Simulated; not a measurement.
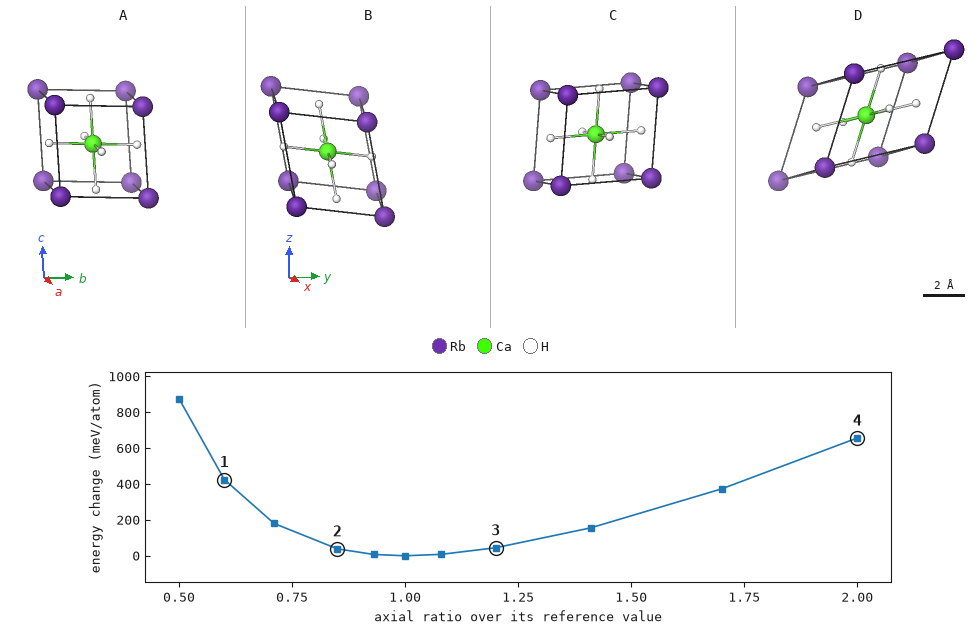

A crystal of RbCaH₃ (Pm-3m): the ratio of the cell's length along [111] to its lengths across, counted as 1 for the reference, is changed at fixed volume (a trigonal path), with the atoms kept at their fractional coordinates. x, y and z are the Cartesian axes of the input. The frames are shuffled; the numbered points of the plot belong to them. A ball-and-stick model of the cell of the calculation, seen slightly off an axis.

Theory: DFT PBE, scalar-relativistic, plane waves, PAW. (plane-wave cutoff 420 eV; k-point mesh 6 × 6 × 6; occupations gaussian; smearing width 0.05 eV; no spin polarisation). Energies (free energies at the smearing named) are counted from the cell as listed in its source, which wasn't relaxed.

### Which frame belongs to which numbered point?

Point 1 is frame B (the relative ratio 0.60, 425 meV/atom); 2 is frame A (the relative ratio 0.85, 39 meV/atom); 3 is frame C (the relative ratio 1.20, 45 meV/atom); 4 is frame D (the relative ratio 2.00, 657 meV/atom). Of the computed points the lowest is at the relative ratio 1.00, 0 meV/atom. The end points stand at 875 meV/atom (0.50) and 657 meV/atom (2.00). The distortion takes the space group from Pm-3m to R-3m. At the relative ratio 2.00 the cell of the drawing goes a 4.547 → 5.104 Å, b 4.547 → 5.104 Å, c 4.547 → 5.104 Å, α 90.0° → 60.0°, β 90.0° → 60.0°, γ 90.0° → 60.0°.

Timing: 11 of the runs behind this (PBE single point; inputs of 5 atoms) needed 1.7 to 3.5 s of wall time each (median 2.6 s), on one thread (processor not recorded). The program was a development build.
